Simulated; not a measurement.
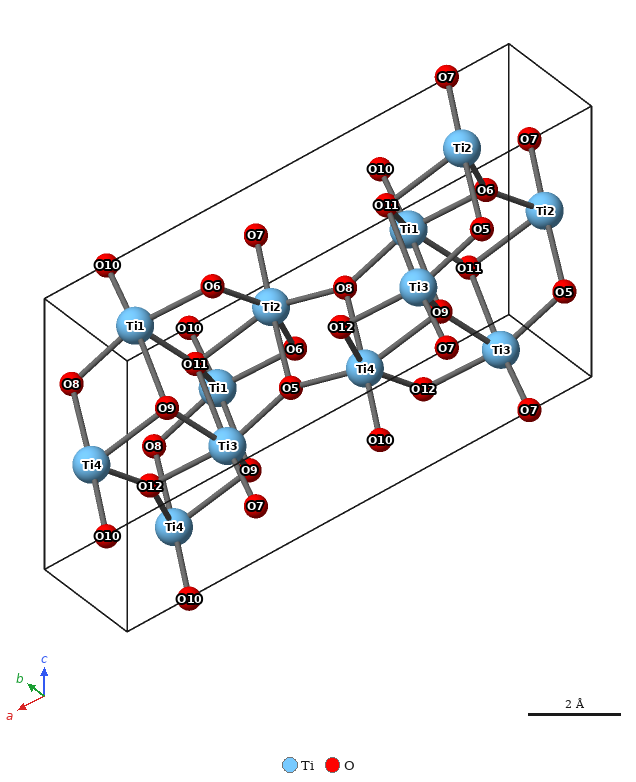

Fig. 1: The input geometry (ball-and-stick view of the cell 2 times as large as that of the calculation, set on its symmetry axes, seen at an oblique angle; atoms are numbered from 1 in the order of the input). An atom can appear more than once, as a periodic image.

## Run report: TiO$_{2}$, phonon calculation (part 1 of 2)

The run: phonon calculation of TiO$_{2}$ (C2/m, 12 atoms in the cell). Method and program: DFT, PBEsol, plane waves, PAW, no spin polarisation.

The structure derives from a Materials Project entry. The geometry comes from this level: PBEsol. Figures and captions count atoms from 1; the log counts them from 0 in places.

Output
```
Engine: dft, x86_64-unknown-linux-gnu
Pseudopotentials: kind: paw
Pseudopotential: Ti, paw, valence charge 12, recommended cutoff 420 eV (normal), Ti.paw
Pseudopotential: O, paw, valence charge 6, recommended cutoff 420 eV (normal), O.paw
Functional definition: PBEsol
  exchange = pbesol_x
  correlation = pbesol_c
Crystal: 12 atoms, lattice volume = 141.710 Å³
Basis set: ecut = 420 eV, 2773 PW (Γ), exchange–correlation on 90×90×90 points (8 copies of the dense FFT grid, shifted against one another)
Bands: 60, of which v1, the nominal top of the filled ones, is band 48 counted from 1 (47 counted from 0)
Symmetry: 4 space group operations
k-points: 76 of 144 (irreducible under 1 space group operation, time reversal used)
Non-local potential: Ti, projectors of the file, l = 0: 3, l = 1: 2, l = 2: 3, l = 3: 1
Non-local potential: O, projectors of the file, l = 0: 2, l = 1: 2, l = 2: 1
PAW form: soft (Blöchl's): semilocal exchange-correlation on the pseudo side does not see the compensation charge
PAW frozen core: Ti, regenerated for the run's functional, and the local potential with it (the file was generated under x = pbe(κ = 0.804, μ = 0.2195149727645171), c = pbe(β = 0.06672455060314922))
PAW frozen core: O, regenerated for the run's functional, and the local potential with it (the file was generated under x = pbe(κ = 0.804, μ = 0.2195149727645171), c = pbe(β = 0.06672455060314922))
PAW one-centre angular grid: Ti, 590 points (default); XC on 64 Gauss nodes
PAW one-centre angular grid: O, 110 points (default); XC on 64 Gauss nodes
Initial density: superposition of atomic densities (neutral atoms: chi_scale 0, normalization atom), corrected by the library's trained network
Initial wavefunctions: pseudopotential atomic-orbital guess
Functional: x = pbesol(κ = 0.804, μ = 0.12345679012345678), c = pbesol(β = 0.046)
SCF iter   1: F=—  HF=-14399.539385 eV  |F-HF|=—  |Δ(HF+E_count)|=         —  Δρ=1.89e-2  dr2=4.35e-1  ethr=1.77e-3  ⟨swp⟩=3.7  Hψ=15263  notcnv=0  defer=723
preconditioner: auto → Resta (q_TF=auto, 2.557 Å⁻¹)  ε∞=7.6  [insulator: Δε(μ)=2.626 eV  Ē_g=9.724 eV  n_scr=40 (ndim 8)  ℏωp=25.0 eV  f_vac=0.126  ε∞_Penn≈7.6]
SCF iter   2: F=—  HF=-14399.470079 eV  |F-HF|=—  |Δ(HF+E_count)|=   6.93e-2  Δρ=9.31e-3  dr2=1.07e-1  ethr=4.53e-4  ⟨swp⟩=2.0  Hψ=7678  notcnv=0  defer=733
SCF iter   3: F=—  HF=-14399.451144 eV  |F-HF|=—  |Δ(HF+E_count)|=   1.89e-2  Δρ=2.66e-3  dr2=7.11e-3  ethr=1.11e-4  ⟨swp⟩=2.0  Hψ=6108  notcnv=0  defer=732
SCF iter   4: F=—  HF=-14399.450202 eV  |F-HF|=—  |Δ(HF+E_count)|=   9.42e-4  Δρ=7.57e-4  dr2=6.51e-4  ethr=7.41e-6  ⟨swp⟩=2.0  Hψ=7437  notcnv=0  defer=760
SCF iter   5: F=—  HF=-14399.449610 eV  |F-HF|=—  |Δ(HF+E_count)|=   5.92e-4  Δρ=3.59e-4  dr2=2.13e-4  ethr=6.79e-7  ⟨swp⟩=2.0  Hψ=6371  notcnv=0  defer=608
SCF iter   6: F=—  HF=-14399.449880 eV  |F-HF|=—  |Δ(HF+E_count)|=   2.71e-4  Δρ=8.76e-5  dr2=1.64e-5  ethr=2.22e-7  ⟨swp⟩=2.0  Hψ=5895  notcnv=0  defer=456
SCF iter   7: F=—  HF=-14399.450053 eV  |F-HF|=—  |Δ(HF+E_count)|=   1.73e-4  Δρ=9.87e-5  dr2=1.65e-5  ethr=1.71e-8  ⟨swp⟩=2.0  Hψ=7045  notcnv=0  defer=458
SCF iter   8: F=—  HF=-14399.450054 eV  |F-HF|=—  |Δ(HF+E_count)|=   6.15e-7  Δρ=2.83e-5  dr2=1.77e-6  ethr=1.71e-8  ⟨swp⟩=2.0  Hψ=5928  notcnv=0  defer=458
SCF iter   9: F=—  HF=-14399.450055 eV  |F-HF|=—  |Δ(HF+E_count)|=   8.40e-7  Δρ=1.06e-5  dr2=2.52e-7  ethr=1.84e-9  ⟨swp⟩=3.0  Hψ=7885  notcnv=0  defer=458
SCF iter  10: F=—  HF=-14399.450055 eV  |F-HF|=—  |Δ(HF+E_count)|=   3.48e-7  Δρ=8.51e-6  dr2=1.30e-7  ethr=2.63e-10  ⟨swp⟩=2.0  Hψ=7448  notcnv=0  defer=458
SCF iter  11: F=—  HF=-14399.450055 eV  |F-HF|=—  |Δ(HF+E_count)|=   2.65e-8  Δρ=6.89e-6  dr2=7.30e-8  ethr=1.35e-10  ⟨swp⟩=2.0  Hψ=6460  notcnv=0  defer=458
SCF iter  12: F=—  HF=-14399.450055 eV  |F-HF|=—  |Δ(HF+E_count)|=   4.87e-9  Δρ=2.66e-6  dr2=1.08e-8  ethr=7.60e-11  ⟨swp⟩=2.0  Hψ=6295  notcnv=0  defer=458
SCF iter  13: F=—  HF=-14399.450055 eV  |F-HF|=—  |Δ(HF+E_count)|=   7.23e-9  Δρ=7.82e-7  dr2=1.13e-9  ethr=1.13e-11  ⟨swp⟩=2.0  Hψ=6058  notcnv=0  defer=458
SCF iter  14: F=—  HF=-14399.450055 eV  |F-HF|=—  |Δ(HF+E_count)|=   2.34e-9  Δρ=7.63e-7  dr2=9.11e-10  ethr=1.18e-12  ⟨swp⟩=2.1  Hψ=6541  notcnv=0  defer=458
SCF iter  15: F=-14399.450055 eV  HF=-14399.450055 eV  |F-HF|=7.64e-11  |Δ(HF+E_count)|=  9.09e-11  Δρ=2.02e-7  dr2=7.56e-11  ethr=1.00e-12  ⟨swp⟩=12.6  Hψ=28983  notcnv=0
SCF 1 converged in 15 iterations: F = -14399.450055 eV  dr2 = 7.56e-11
  greatest PAW one-centre occupation: 0.999 electrons in one spin orbital (limit 2), on the Ti atom at site 3 (counted from 0), in its partial waves of l = 0
the response reads at least the filled bands of the reference SCF and the lowest empty band at each k-point, and that SCF's band table does not vouch for those bands. The notice of the band table in this run's record says why
NSCF: frozen V_eff on 1 k-points
NSCF: frozen V_eff on 1 k-points
NSCF: frozen V_eff on 1 k-points
NSCF: frozen V_eff on 47 k-points, pencils in batches of 32, up to order 240
NSCF: frozen V_eff on 47 k-points
DFPT response loops at q = (0, 0, 0) (fractional): preconditioner auto → Resta (q_TF=auto, 2.557 Å⁻¹)  ε∞=4.6 (no band partly filled); β = 1.00, the filter's whole step (`scf.mixing.beta` (0.50) is not read by the response loops at its default; to damp them type it under 1.00, their step now; it binds the ground state too); Anderson in place of MSR1; while a model of the screening serves, it and β = 1 on shorter waves in the place of filter and β
DFPT response loops at Γ: preconditioner auto → Resta (q_TF=auto, 2.557 Å⁻¹)  ε∞=4.6 (no band partly filled); β = 1.00, the filter's whole step (`scf.mixing.beta` (0.50) is not read by the response loops at its default; to damp them type it under 1.00, their step now; it binds the ground state too); Broyden in place of MSR1
── the response to a field inside a basis, on 6×6×4 k-points: an SCF that follows is theirs, and a resumed run solves both again ──
Bands: 49, of which v1, the nominal top of the filled ones, is band 48 counted from 1 (47 counted from 0)
k-points: 42 of 144
Initial density: handed on by an earlier stage of this run
Initial wavefunctions: pseudopotential atomic-orbital guess (no wavefunctions were taken with the density)
Eigensolver: Dense (42 Hₖ)
SCF iter   1: F=—  HF=-14399.254237 eV  |F-HF|=—  |Δ(HF+E_count)|=         —  Δρ=5.80e-4  dr2=1.31e-4  ethr=1.00e-1
preconditioner: auto → Resta (q_TF=auto, 2.557 Å⁻¹)  ε∞=8.9  [insulator: Δε(μ)=2.848 eV  Ē_g=8.869 eV  n_scr=40 (ndim 8)  ℏωp=25.0 eV  f_vac=0.123  ε∞_Penn≈8.9]
SCF iter   2: F=—  HF=-14399.254306 eV  |F-HF|=—  |Δ(HF+E_count)|=   6.92e-5  Δρ=3.10e-4  dr2=5.98e-5  ethr=1.36e-7
SCF iter   3: F=—  HF=-14399.254344 eV  |F-HF|=—  |Δ(HF+E_count)|=   3.78e-5  Δρ=2.07e-4  dr2=4.72e-5  ethr=6.23e-8
SCF iter   4: F=—  HF=-14399.254338 eV  |F-HF|=—  |Δ(HF+E_count)|=   6.17e-6  Δρ=2.81e-5  dr2=1.45e-6  ethr=4.91e-8
SCF iter   5: F=—  HF=-14399.254339 eV  |F-HF|=—  |Δ(HF+E_count)|=   6.11e-7  Δρ=2.74e-5  dr2=1.32e-6  ethr=1.51e-9
SCF iter   6: F=-14399.254339 eV  HF=-14399.254339 eV  |F-HF|=6.42e-8  |Δ(HF+E_count)|=   1.21e-7  Δρ=5.20e-6  dr2=6.55e-8  ethr=1.37e-9
SCF 1 converged in 6 iterations: F = -14399.254339 eV  dr2 = 6.55e-8
  greatest PAW one-centre occupation: 0.999 electrons in one spin orbital (limit 2), on the Ti atom at site 1 (counted from 0), in its partial waves of l = 0
DFPT response loops at Γ: mixed as the last ones told, above
SCF converged after 15 iterations
Free energy (F): -14399.450055 eV
Harris-Foulkes:  -14399.450055 eV  (|F-HF|=7.64e-11)
Internal energy: -14399.450055 eV  (E = F + TS)
E sigma→0 (E₀):  -14399.450055 eV
Fermi energy:    6.451883 eV
--- Per-component energies (eV) ---
  E_band       = -963.346260
  E_kinetic    = 2489.940408
  E_local      = -7901.092755  (includes V_loc(G=0)·N_el)
  E_nonlocal   = 402.224998
  E_hartree    = 3118.166559
  E_xc         = -973.155981
  E_vxc        = -1238.579680  (∫ρ·V_xc dr)
  E_paw        = -5299.089679  (= ΣΔE_a)
  E_vpaw       = -952.192095  (= ΣTr[D̂ρ^β])
  E_aug_tail   = 0.020046  (compensation charges beyond the density's cutoff)
  E_ewald      = -6237.303492
  E_core_change = 0.839841  (= ΣΔE_core)
  E_smearing   = -0.000000  (= −TS)
  E_closure    = -0.000000  (closes the sum)
  Σ components = -14399.450055   (vs F -14399.450055, Δ=0.00e0)
--- Band table (eV; the first three rows and the last of 76) ---
  k-point 0: bands = ["-49.2680", "-49.2531", "-49.1613", "-49.1537", "-25.8488", "-25.7942", "-25.7656", "-25.6662", "-25.6193", "-25.6179", "-25.6022", "-25.5679", "-25.5146", "-25.5141", "-25.4970", "-25.4956", "-11.0044", "-10.2465", "-9.8412", "-9.6846", "-9.5985", "-9.4999", "-9.2020", "-9.1024", "2.1586", "2.2040", "2.4496", "2.5193", "2.9215", "3.1739", "3.1840", "3.3187", "3.5428", "3.9118", "4.4100", "4.4707", "4.5633", "5.0688", "5.0696", "5.1296", "5.1623", "5.2224", "5.5445", "5.6079", "5.6754", "5.7162", "6.1151", "6.2621", "9.2743", "9.6471", "9.8865", "9.9159", "9.9424", "10.4144", "11.0002", "11.1668", "11.2487", "11.3459", "11.4979", "11.7491"]
  k-point 1: bands = ["-49.2676", "-49.2534", "-49.1616", "-49.1534", "-25.8455", "-25.7946", "-25.7464", "-25.6677", "-25.6199", "-25.6169", "-25.6031", "-25.5888", "-25.5163", "-25.5161", "-25.4948", "-25.4946", "-10.9533", "-10.2667", "-9.8876", "-9.6924", "-9.5682", "-9.4965", "-9.2283", "-9.0927", "2.1428", "2.2062", "2.4087", "2.4421", "3.0507", "3.1707", "3.2139", "3.4764", "3.5991", "3.6573", "4.4615", "4.6343", "4.6861", "4.8829", "4.9440", "5.1202", "5.2909", "5.3056", "5.4260", "5.5636", "5.7157", "5.8082", "6.0477", "6.1059", "9.3268", "9.6919", "9.8579", "9.9131", "10.0066", "10.3614", "10.8691", "11.1495", "11.1512", "11.3499", "11.6512", "11.7391"]
  k-point 2: bands = ["-49.2673", "-49.2536", "-49.1619", "-49.1532", "-25.8457", "-25.7946", "-25.6978", "-25.6672", "-25.6590", "-25.6201", "-25.6162", "-25.5828", "-25.5182", "-25.5175", "-25.4936", "-25.4929", "-10.8962", "-10.2927", "-9.9236", "-9.7037", "-9.5479", "-9.4927", "-9.2518", "-9.0833", "2.0982", "2.1987", "2.3718", "2.4348", "3.1136", "3.1676", "3.2588", "3.4383", "3.8303", "3.8740", "4.1365", "4.5046", "4.7384", "4.8416", "4.8930", "5.1204", "5.2091", "5.4690", "5.5032", "5.7070", "5.7528", "5.8302", "5.8384", "6.0229", "9.4023", "9.6744", "9.8336", "9.9832", "10.0016", "10.2752", "10.9393", "10.9590", "11.1302", "11.3420", "11.5725", "11.7181"]
```

The PBEsol phonon run behind this took 2.9 min of wall time on one NVIDIA H100 GPU, with 2 threads of AMD EPYC 7R13 (Zen 3). The host was shared with other jobs. The program was a development build.
